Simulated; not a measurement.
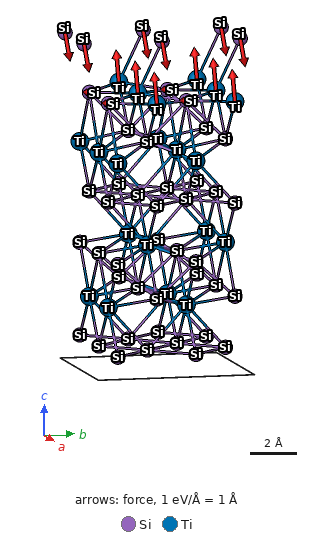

Starting geometry of a slab of composition Ti₄Si₉ (cut from the Cmcm phase) with the computed forces as red arrows. Style: ball-and-stick. Shown: the 2 × 2 repeat of the cell, outlined in the plane, without the vacuum, slightly off an axis.

Case: Si put at a bridge Si-Ti site. The slab is the (0 1 0) face of TiSi2 with Si on it. 6 atoms are held fixed.

These are results of an electronic-structure code, DFT PBEsol, scalar-relativistic, plane waves, PAW, not measurements. (plane-wave cutoff 420 eV; k-point mesh 8 × 8 × 1; occupations gaussian; smearing width 0.1 eV; no spin polarisation; dipole correction; atoms relaxed in a fixed cell; force threshold 0.03 eV/Å; at most 70 steps)

Q: What follows when this structure is relaxed?

A: It isn't relaxed: the largest force vector, on a Ti atom, is 1.48 eV/Å. The final displacements follow the starting forces only in part (cosine between the two patterns 0.52). Over 8 geometry steps the energy falls by 1.044 eV per cell of the calculation. The largest force component left free by the constraints goes from 1.5 to 0.01 eV/Å. The atom that moves furthest is a Si atom (1.42 Å at 62° to the normal (−c side)). By element the largest moves are Si 1.42 Å, Ti 0.26 Å. The cell doesn't change. Among the contacts that change: Si–Ti 4.464 → 2.915 Å, Si–Ti 3.707 → 2.912 Å, Si–Ti 3.688 → 2.919 Å, Si–Si 2.856 → 2.282 Å. New near contacts form, among them: Si–Ti (3.69 → 2.92 Å), Si–Ti (3.71 → 2.91 Å), Si–Ti (4.46 → 2.92 Å). The run took 11 min on 1 thread of Intel(R) Xeon(R) Platinum 8375C CPU @ 2.90GHz (Ice Lake), on a shared host, peak memory 0.89 GiB.

Limits of the set-up: the periodic images lie only 3.5 Å apart, so the values are limited by the cell's size.
